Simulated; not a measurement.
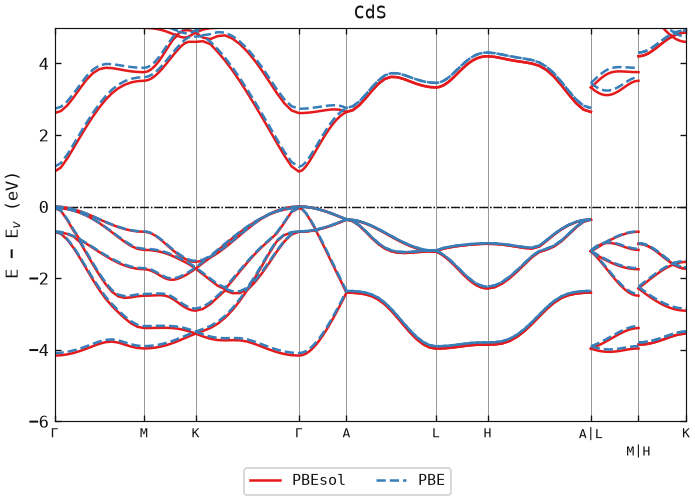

Band structures of CdS, space group P6_3mc, 4 atoms in the cell, by two methods on the same cell. Each is counted from its own valence-band top.

What changes from one method to the other?

PBEsol gives a gap of 0.98 eV along the path and PBE gives a gap of 1.11 eV along the path. Over the top 3 filled bands the two differ by 0.02 eV on average.

Settings. PBEsol: DFT PBEsol, scalar-relativistic, plane waves, PAW, no spin polarisation, 12×12×4 k mesh, 420 eV cutoff, Gaussian smearing of 0.02 eV. PBE: DFT PBE, scalar-relativistic, plane waves, PAW, no spin polarisation, 12×12×4 k mesh, 420 eV cutoff, Gaussian smearing of 0.02 eV.

Of two timed runs behind this, the shorter took 3.6 min of wall time and the longer 3.9 min, on one thread of Intel Xeon at 2.5 GHz (Skylake/Cascade Lake). Shared hosts; development build.
